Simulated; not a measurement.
# Calculations on Al$_{24}$N$_{25}$

## 1. Relaxation

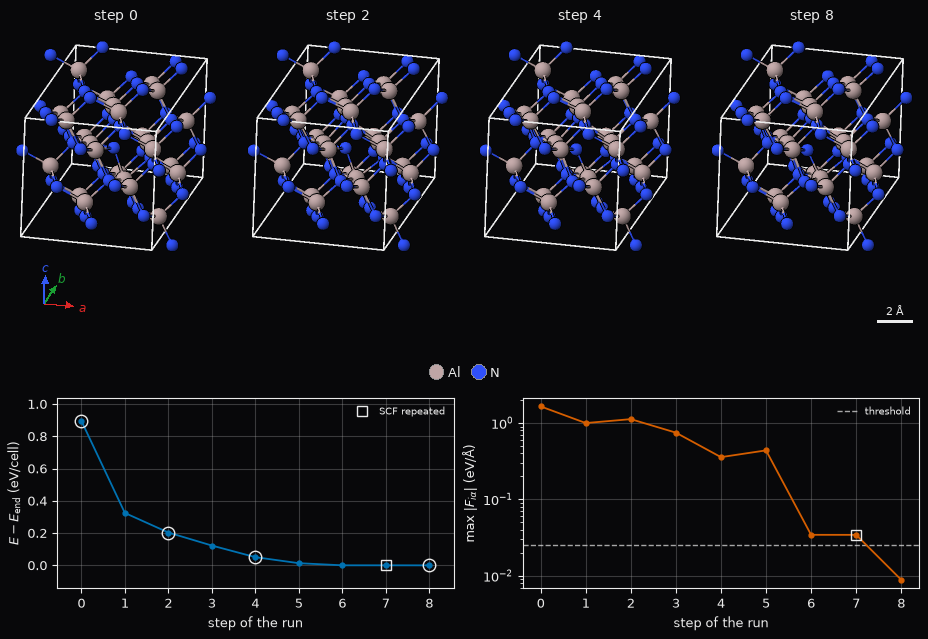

Frames of a relaxation of a defect cell of composition Al₂₄N₂₅ (cell charge −1) (coarse preliminary run), marked on the history of the run. The picture is a ball-and-stick view of the cell of the calculation (origin shifted), seen from a free direction.

Case: N interstitial, charge -1, atoms relaxed at the host's cell.

The calculation used DFT PBE, scalar-relativistic, plane waves, PAW. Settings: plane-wave cutoff 420 eV; k-point mesh 1 × 1 × 1; occupations gaussian; smearing width 0.01 eV; no spin polarisation; atoms relaxed in a fixed cell; force threshold 0.025 eV/Å; at most 45 steps.

> Describe the path.

After 7 accepted moves (8 points after the start) the energy has fallen by 0.896 eV per cell of the calculation. The largest force component goes from 1.7 to 0.0089 eV/Å. 1 step only repeated the SCF at the same geometry. The largest move is that of an N atom, 0.20 Å along [−1 −1 −1]. By element the largest moves are N 0.20 Å, Al 0.08 Å. The cell stays as it was. Near-neighbour distances that change, for instance: Al–N 1.985 → 1.839 Å, Al–N 1.954 → 2.011 Å, Al–N 1.887 → 1.846 Å, Al–N 1.899 → 1.925 Å. Among the angles between lasting bonds that change: N–Al–N 67.6° → 75.7°, Al–N–Al 105.1° → 97.5°, N–Al–N 172.1° → 179.5°. From step 0 to 2: N atoms move most (0.09 Å), energy −0.692 eV per cell of the calculation. From step 2 to 4: an N atom moves most (0.11 Å), energy −0.153 eV per cell of the calculation. From step 4 to 8: an N atom moves most (0.06 Å), energy −50.8 meV per cell of the calculation.

```csv
step,"E − E(0), meV/atom","largest force component, eV/Å",note
0,0.00,1.6506,
1,-11.65,0.9999,
2,-14.13,1.1250,
3,-15.78,0.7487,
4,-17.25,0.3579,
5,-18.01,0.4390,
6,-18.28,0.0345,
7,-18.28,0.0344,"same geometry, SCF repeated"
8,-18.28,0.0089,
```

Limits of the set-up: the periodic images lie only 8.0 Å apart, so the values are limited by the cell's size; the cell is charged, on a uniform background, and energies carry no finite-size correction.

## 2. Relaxation

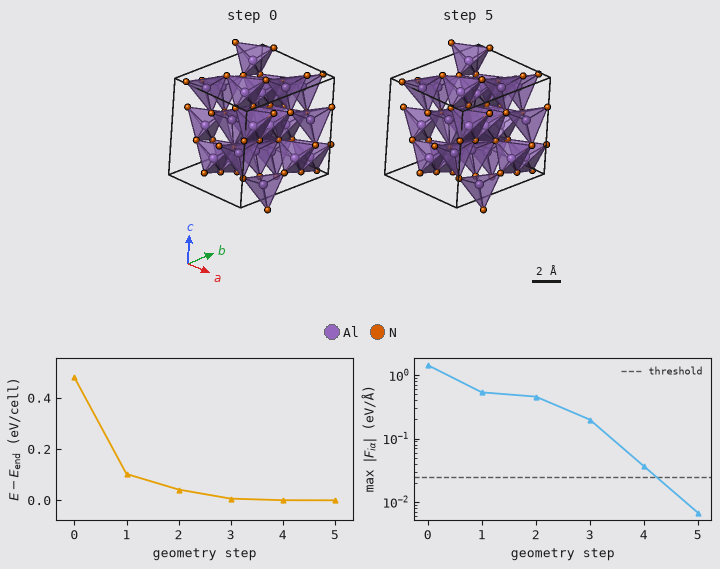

First and last geometry of a relaxation of a defect cell of composition Al24N25 (cell charge −2) (coarse preliminary run), with the history of the run. A polyhedral model of the cell of the calculation (origin shifted), seen from a free direction.

Case: N interstitial, charge -2, atoms relaxed at the host's cell.

These are results of DFT PBE, scalar-relativistic, plane waves, PAW, not measurements. Set-up: plane-wave cutoff 420 eV; k-point mesh 1 × 1 × 1; occupations gaussian; smearing width 0.01 eV; collinear spin; atoms relaxed in a fixed cell; force threshold 0.025 eV/Å; at most 45 steps.

Q: Did the run converge, and what did it change?

A: It converged. The atom that moves furthest is an N atom (0.22 Å along [1 1 1]). Largest moves by element: N 0.22 Å, Al 0.09 Å. The cell doesn't change. Near-neighbour distances that change, for instance: Al–N 2.599 → 2.358 Å, Al–N 1.853 → 1.811 Å, Al–N 1.916 → 1.953 Å, Al–N 1.909 → 1.932 Å. Among the angles between lasting bonds that change: N–Al–N 119.6° → 129.3°, Al–N–Al 101.2° → 95.1°, Al–N–Al 109.3° → 103.4°. Over 5 geometry steps the energy falls by 0.480 eV per cell of the calculation. The largest force component goes from 1.4 to 0.0068 eV/Å. The run took 25 s on 4 threads of Arm Neoverse V2, on a shared host, peak memory 0.75 GiB.

Limits of the set-up: the periodic images lie only 8.0 Å apart, so the values are limited by the cell's size; the cell is charged, on a uniform background, and energies carry no finite-size correction.

## 3. Defect

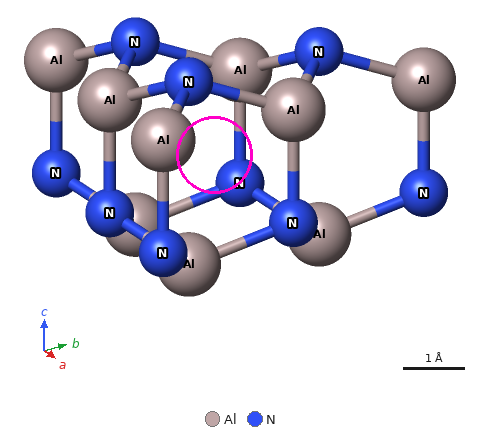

Perfect AlN. The picture is a ball-and-stick view of the atoms within 3.8 Å of one point, seen slightly off an axis.

Theory: DFT PBE, scalar-relativistic, plane waves, PAW. Settings: plane-wave cutoff 420 eV; k-point mesh 1 × 1 × 1; occupations gaussian; smearing width 0.01 eV; collinear spin. The cell is small and the k-mesh coarse, so the numbers are rough. The axes drawn are those of the host's conventional cell.

An extra nitrogen atom is put between the host's atoms (an interstitial) at the ringed place, in charge state 0. The supercell has 48 sites, and the atoms are relaxed at the host's cell.

Q: Predict the relaxed surroundings of the defect.

A: The N atom starts with 3 N at 2.00 Å, 6 Al at 2.09 to 2.32 Å around its place and ends with 3 Al at 1.99 Å, 3 N at 2.22 Å. Of the host's atoms, a nitrogen atom moves furthest from its site, by 0.13 Å. The N atom itself moves 0.18 Å from where it was put. The cell's net moment is 3.00 μB. Relaxing the atoms from the host's sites lowers the energy by 1.02 eV. At a tolerance of 0.02 Å the relaxed supercell has space group R3.

The relaxed defect, seen from the same direction:

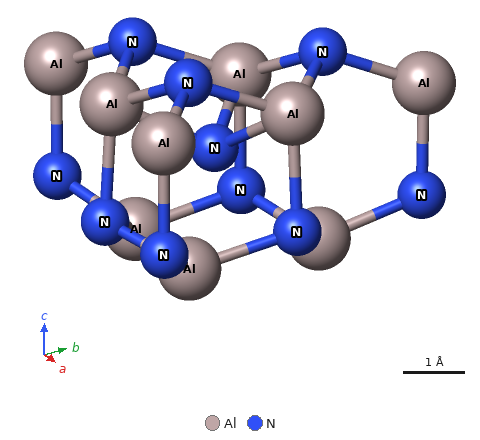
